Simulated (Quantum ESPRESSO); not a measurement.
## A series of single points on PbS

System: PbS (2 atoms in the cell).
Method: Kohn-Sham DFT of a periodic cell, PBE, SSSP 1.3 efficiency PBE, no spin polarisation (Quantum ESPRESSO 7.5).

The 7 runs differ only in the geometry, by an even scaling of the cell at fixed fractional positions. The structure derives from a Materials Project entry.

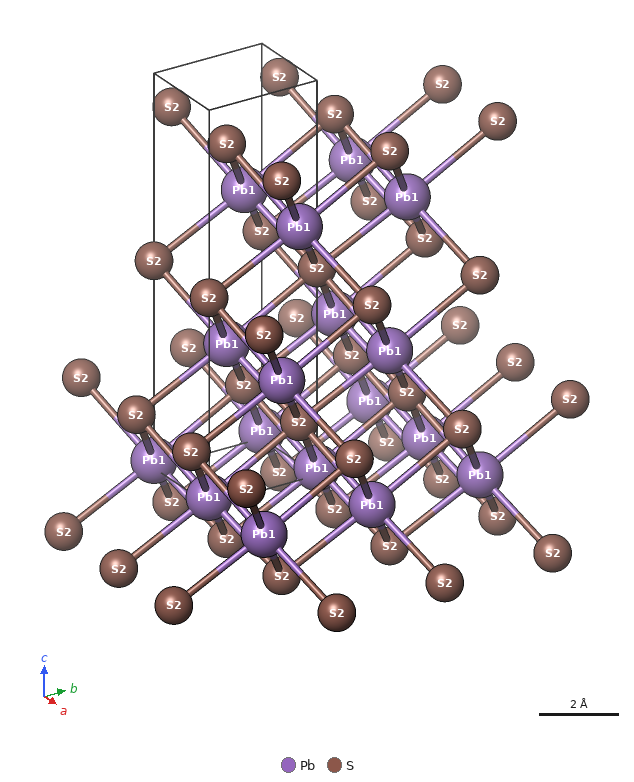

Figure 1. The structure of run 4 (ball-and-stick view of the cell 3 times as large as that of the calculation, set on its symmetry axes, repeated 2 × 2 × 1, seen slightly off an axis; bonded neighbours outside the cell are drawn too; atoms are numbered from 1 in the order of the input).

## Input of run 4
```
&CONTROL
  calculation = 'scf'
  prefix = 'pwscf'
  outdir = './tmp'
  pseudo_dir = './pseudo'
  tprnfor = .true.
  tstress = .true.
  disk_io = 'low'
/
&SYSTEM
  ibrav = 0
  nat = 2
  ntyp = 2
  ecutwfc = 55
  ecutrho = 440
  nbnd = 16
  occupations = 'smearing'
  smearing = 'fd'
  degauss = 0.00367493
/
&ELECTRONS
  conv_thr = 4d-10
  electron_maxstep = 120
  mixing_beta = 0.5
/
ATOMIC_SPECIES
Pb   207.2000 Pb.pbe-dn-kjpaw_psl.0.2.2.UPF
S     32.0600 s_pbe_v1.4.uspp.F.UPF
CELL_PARAMETERS angstrom
   2.1126617058    1.2197458045    3.4519162518
  -2.1126617058    1.2197458045    3.4519162518
   0.0000000000   -2.4394916091    3.4519162518
ATOMIC_POSITIONS crystal
Pb     0.9805657800    0.9805657800    0.9805657800
S      0.4750355500    0.4750355500    0.4750355500
K_POINTS automatic
8 8 8 0 0 0
```

## File pp_density.in of run 4
```
&INPUTPP
  prefix = 'pwscf'
  outdir = './tmp'
  filplot = 'density.dat'
  plot_num = 0
/
&PLOT
  nfile = 1
  filepp(1) = 'density.dat'
  iflag = 3
  output_format = 6
  fileout = 'density.cube'
/
```

## File pp_potential.in of run 4
```
&INPUTPP
  prefix = 'pwscf'
  outdir = './tmp'
  filplot = 'potential.dat'
  plot_num = 11
/
&PLOT
  nfile = 1
  filepp(1) = 'potential.dat'
  iflag = 3
  output_format = 6
  fileout = 'potential.cube'
/
```

Command:
```bash
OMP_NUM_THREADS=1 pw.x -in pw.in > pw.out
OMP_NUM_THREADS=1 pp.x -in pp_density.in > pp_density.out
OMP_NUM_THREADS=1 pp.x -in pp_potential.in > pp_potential.out
```

Lattice vectors (Å) and fractional positions of run 4:
```
   2.112662    1.219746    3.451916
  -2.112662    1.219746    3.451916
   0.000000   -2.439492    3.451916
Pb  0.980566  0.980566  0.980566
S   0.475036  0.475036  0.475036
```

Run 2 has the same physical settings and fractional positions; its lattice vectors (Å) are:
```
   2.084109    1.203261    3.405263
  -2.084109    1.203261    3.405263
   0.000000   -2.406521    3.405263
```

## Results, with one run withheld

```csv
run,volume per atom (Å³),"free energy per atom, from the lowest run given (meV)",pressure (GPa),gap on the mesh (eV)
1,25.085,29.77,4.84,0.25
2,25.618,?,?,?
3,26.152,6.46,2.05,0.40
4,26.686,1.33,0.86,0.47
5,27.220,0.00,−0.22,0.53
6,27.753,2.07,−1.19,0.59
7,28.287,7.21,−2.06,0.64
```

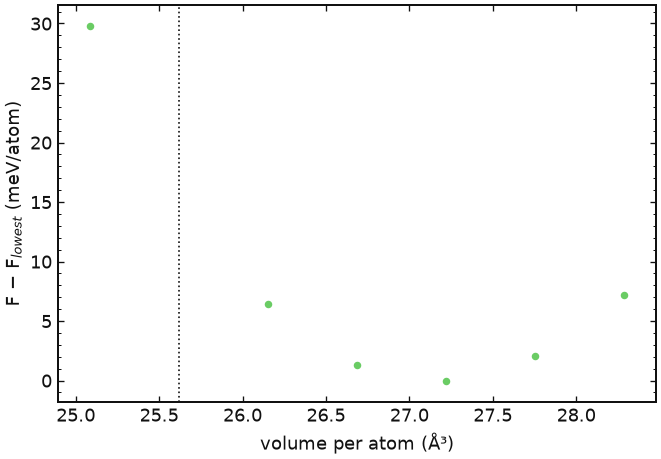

Figure 2. Free energy per atom of the runs given; the dotted line marks run 2.

Estimate the energy of run 2 from the others.

A cubic polynomial in V^(−2/3) (the Birch–Murnaghan form), fitted to the 6 runs given, misses them by under 0.01 meV per atom. With x = V^(−2/3) − 0.11158 Å⁻², it reads F = 0.61769 + 1456.6 x + 8.2283e+05 x² + 1.2006e+06 x³ (meV per atom). At run 2 it gives 15.79 meV per atom, and the run itself gives 15.78. The slope of the fit gives a pressure −dF/dV of 3.48 GPa there, and the run prints 3.38 GPa. The two needn't agree exactly: the fit is approximate, and the printed stress carries an error of its own. The fit has its minimum at 27.153 Å³ per atom, where V d²F/dV² gives 52.7 GPa. Cell shape and fractional positions are held, so this is the stiffness under even scaling; the relaxed bulk modulus wasn't computed. The gap on the mesh goes, without turning, from 0.25 eV in run 1 to 0.64 eV in run 7; run 2 has 0.32 eV. These are gaps of this functional on this mesh, which can miss the band edges; they aren't the measured gap.

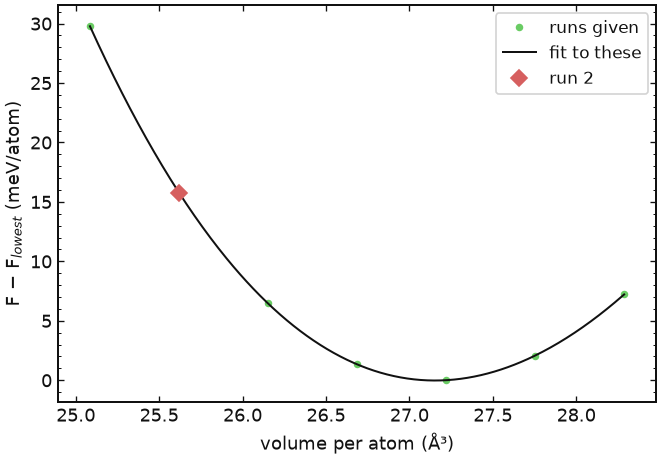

Figure 3. The fit and the withheld run.

## Some lines of the output (run 2)
```
[...]
     unit-cell volume          =     345.7631 (a.u.)^3
     number of k points=    65  Fermi-Dirac smearing, width (Ry)=  0.0037
     total energy              =    -894.68663154 Ry
     total energy              =    -894.72415635 Ry
     total energy              =    -894.73118582 Ry
     total energy              =    -894.73168956 Ry
     total energy              =    -894.73173128 Ry
     total energy              =    -894.73173256 Ry
     total energy              =    -894.73173265 Ry
     the Fermi energy is     9.0811 ev
!    total energy              =    -894.73173265 Ry
     The total energy is F=E-TS. E is the sum of the following terms:
     Computing stress (Cartesian axis) and pressure
          total   stress  (Ry/bohr**3)                   (kbar)     P=       33.77
```

Notes: Spin–orbit coupling is left out, which matters for Pb.

Time and hardware: 7 timed runs behind this (PBE single point; inputs of 2 atoms) took 57 to 89 s of wall time each (median 69 s), on one thread of Arm Neoverse V1. The hosts were shared, so the times are rough.
